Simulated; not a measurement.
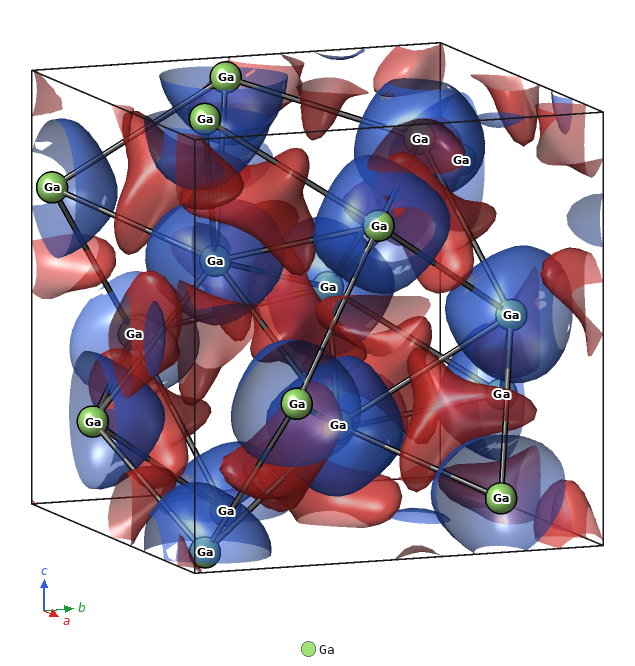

The picture shows: Ga. Bonding charge density, ρ(crystal) − Σ ρ(neutral atoms): red surfaces at +0.02 and blue ones at −0.02 e/Å³, in the conventional cell seen slightly off an axis (the regions close to the nuclei are left out). Cores are masked to 0.8 Å (Ga).

Space group I-43d; the calculation finds a residual pressure of about 4 GPa at this fixed cell.

Theory: DFT PBE, scalar-relativistic, plane waves, PAW.

The plotted fields are those of the smooth pseudo-waves, so they aren't physical inside the PAW spheres.

```yaml
crystal:
  lattice:
    - [5.95100, 0.00000, 0.00000]
    - [0.00000, 5.95100, 0.00000]
    - [0.00000, 0.00000, 5.95100]
  atoms:
    - { symbol: Ga, position: [0.37500, 0.00000, 0.25000] }
    - { symbol: Ga, position: [0.87500, 0.50000, 0.75000] }
    - { symbol: Ga, position: [0.25000, 0.37500, 0.00000] }
    - { symbol: Ga, position: [0.75000, 0.87500, 0.50000] }
    - { symbol: Ga, position: [0.12500, 0.00000, 0.75000] }
    - { symbol: Ga, position: [0.62500, 0.50000, 0.25000] }
    - { symbol: Ga, position: [0.75000, 0.12500, 0.00000] }
    - { symbol: Ga, position: [0.25000, 0.62500, 0.50000] }
    - { symbol: Ga, position: [0.00000, 0.25000, 0.37500] }
    - { symbol: Ga, position: [0.50000, 0.75000, 0.87500] }
    - { symbol: Ga, position: [0.00000, 0.75000, 0.12500] }
    - { symbol: Ga, position: [0.50000, 0.25000, 0.62500] }
```

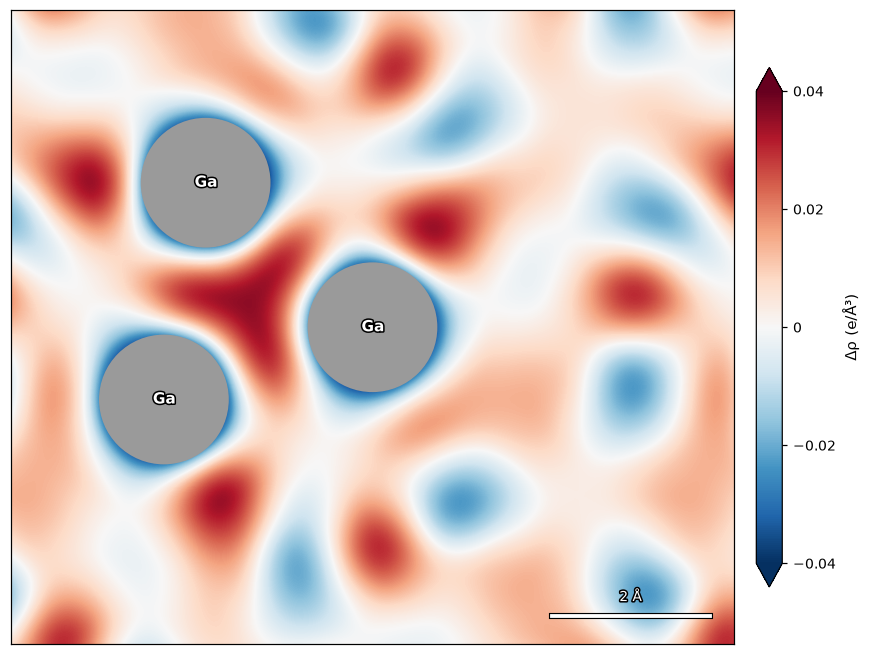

The same field as a map on the (111) plane of the conventional cell, with grey discs over the atomic cores.

What does the deformation density say about the bonding?

Ga–Ga (2.78 Å): Δρ is +0.03 e/Å³ at the midpoint.
Over the whole cell, outside the masked cores, the largest gain, 0.04 e/Å³, lies 1.6 Å from a gallium nucleus, and the largest loss lies at the edge of the masked core of Ga.
The rearranged charge, half the integral of |Δρ|, is about 0.13 e an atom.

Run time: the run behind this (6 atoms in its input) took 43 s of wall time on 2 threads of Arm Neoverse N1, with a peak memory of 0.43 GiB. Launch command: `dft run input.yaml --threads 2 --pin off --max-ram 4096MiB --backend cpu --events-out ev --progress --plain --runs-dir out`. The host was shared with other jobs. The program was a development build.
